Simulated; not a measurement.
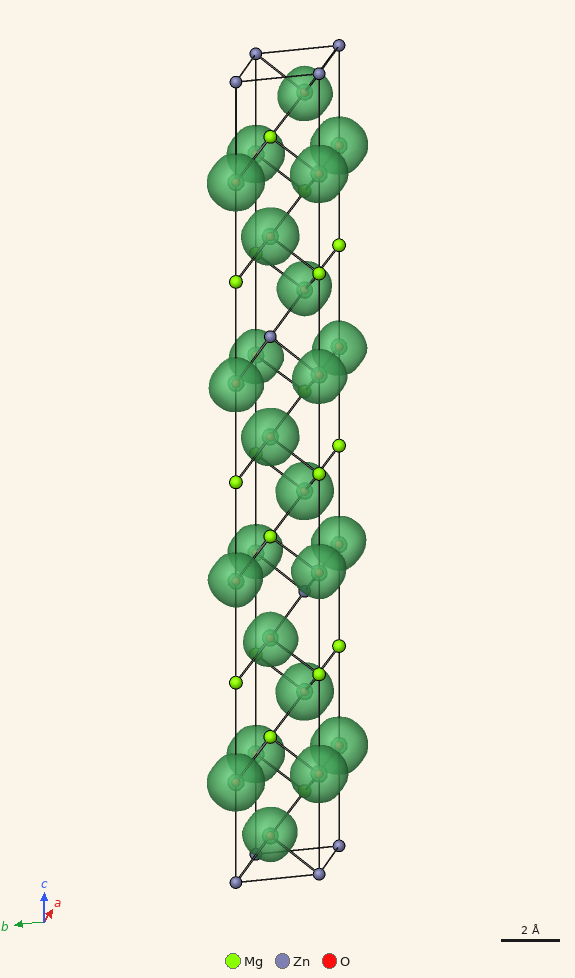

Figure. Mg$_{3}$ZnO$_{4}$. Isosurface of the electron localisation function at 0.6 (green), seen at an oblique angle. Core shells and regions of very low density are left out. Sticks mark near contacts.

Space group R-3m; a cell that goes back to a database of computed crystals (as listed there, or changed since), not necessarily the ambient phase.

Level of theory: DFT PBE, scalar-relativistic, plane waves, PAW.

In a PAW calculation such maps are meaningful between the atoms, not at the nuclei.

Question: What do the ELF domains correspond to?

Answer: The surface consists of twelve regions wrapped around O (the valence shell of each), counted in one cell of 24 atoms. Any copies at cell faces, edges or corners count once.

Values along some short contacts:
Mg–O (2.12 Å): the ELF peaks at about 0.85 in the valence shell of O, 0.6 Å from its nucleus, and is about 0.30 at the midpoint (a closed-shell, largely ionic contact). Zn–O (2.16 Å): the ELF peaks at about 0.80 in the valence shell of O, 0.6 Å from its nucleus, and is about 0.15 at the midpoint: no localised pair shows between them.

Question: Does the calculation make it a metal, or give it a gap?

Answer: It is gapped, with a Kohn–Sham gap of 3.1 eV at the computed k-points (the band edges may lie off the mesh, which would make the gap smaller).

Time and hardware: the PBE cell relaxation behind this (8 atoms in its input) needed 42 s of wall time on 2 threads of Intel Xeon 6975P-C (Granite Rapids), with a peak memory of 0.77 GiB. The command was `dft run input.yaml --threads 2 --pin off --max-ram 5120MiB --backend cpu --events-out ev --progress --plain --runs-dir out`. The host was shared, so the time is rough. The program was a development build.
